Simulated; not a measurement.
System: MgO, space group P6_3/mmc (No. 194).

Starting cell:
```
CELL_PARAMETERS angstrom
3.48410 0.00000 0.00000
-1.74205 3.01732 0.00000
0.00000 0.00000 4.18569
ATOMIC_POSITIONS crystal
Mg 0.66667 0.33333 0.75000
Mg 0.33333 0.66667 0.25000
O 0.66667 0.33333 0.25000
O 0.33333 0.66667 0.75000
```

Computed with an electronic-structure code: one atom of a crystal moved along a line, all else fixed, by plane-wave density functional theory with PAW datasets, free energies less that of the undisturbed cell, pressure positive in compression; scalar-relativistic. Level: r2SCAN, no spin polarisation.

- wave cutoff: 500 eV
- k mesh: 6×6×6
- occupations: Gaussian
- smearing width: 0.05 eV
- k shift: (0, 0, 0) (mesh steps)
- start: relaxed
- moved atom: 3
- direction: (0, −0.693, −0.721) (Cartesian unit vector)

Predict the energy change, force along the direction (sum over moved atoms) and pressure against displacement. The displacement takes the values −0.30, −0.20, −0.10, 0.00, 0.05, 0.10, 0.15, 0.20, 0.25, 0.30 Å.

The energy rises on both sides of the starting structure, which is therefore the lowest of these points. The energy change is 0.4695 eV/cell at displacement −0.30 Å and 0.5693 eV/cell at 0.30 Å; the lowest computed point is at displacement 0.00 Å (0.0000 eV/cell), and no other minimum shows. The force along the direction (sum over moved atoms) falls from 3.04 eV/Å at displacement −0.30 Å to −4.02 eV/Å at 0.30 Å, and changes sign near 0.00 Å. The pressure goes from 3.945 GPa at displacement −0.30 Å to 4.820 GPa at 0.30 Å, not monotonically, with a low of 0.023 GPa at 0.00 Å.

| displacement (Å) | energy change (eV/cell) | force along the direction (sum over moved atoms) (eV/Å) | pressure (GPa) |
| --- | --- | --- | --- |
| −0.30 | 0.4695 | 3.04 | 3.945 |
| −0.20 | 0.2134 | 2.08 | 1.829 |
| −0.10 | 0.0548 | 1.08 | 0.491 |
| 0.00 | 0.0000 | 0.00 | 0.023 |
| 0.05 | 0.0144 | −0.58 | 0.146 |
| 0.10 | 0.0585 | −1.19 | 0.524 |
| 0.15 | 0.1342 | −1.84 | 1.168 |
| 0.20 | 0.2432 | −2.53 | 2.091 |
| 0.25 | 0.3875 | −3.25 | 3.305 |
| 0.30 | 0.5693 | −4.02 | 4.820 |

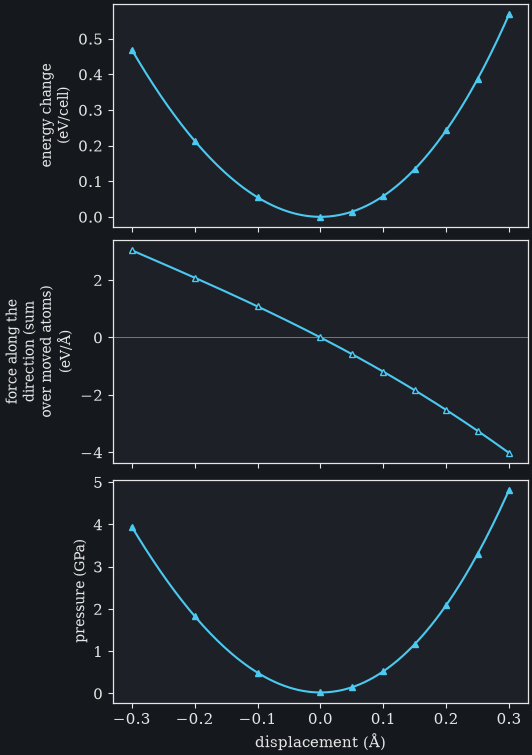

Run times: 10 of the runs behind this (r2SCAN single point; inputs of 4 atoms) needed 4.6 to 14 s of wall time each (median 12 s), on one thread of Arm Neoverse V2. Launch command: `dft run input.yaml --threads 1 --pin off --max-ram 2560MiB --backend cpu --events-out ev --progress --plain --runs-dir out`. The hosts were shared with other jobs. The program was a development build.
